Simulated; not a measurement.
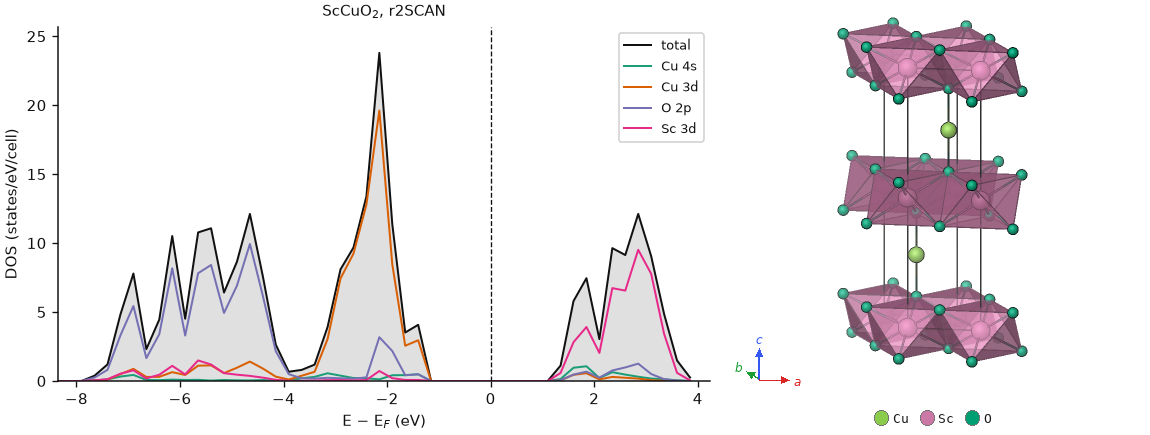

Density of states of ScCuO₂, space group P6_3/mmc (No. 194), 8 atoms in the cell, beside the structure. Computed with an electronic-structure code: DFT with r2SCAN, PAW plane waves, spin-polarised, 8×8×2 k mesh, 500 eV cutoff, Fermi-Dirac smearing of 0.1 eV. Energies are counted from the Fermi level. The partial curves are projected on Löwdin-orthogonalised atomic shells.

There is a gap; over the k points computed it is 2.57 eV. By projected weight, the top eV of the valence band is Cu 3d (80 %) and O 2p (15 %); the bottom eV of the conduction band is Sc 3d (60 %) and Cu 4s (15 %). The upper group of valence states starts about 6.3 eV under the valence-band top (which lies at −1.4 eV on this axis), with a gap beneath it; it holds about 44 electrons a cell. Over the range shown, the centre of the Cu 3d weight lies 2.6 eV below the Fermi level, and the shell is essentially full.

The run started without moments. The cell is at −7 GPa in this functional.

The run behind this (8 atoms in its input) took 4.2 min on one thread (processor not recorded). The program was a development build.
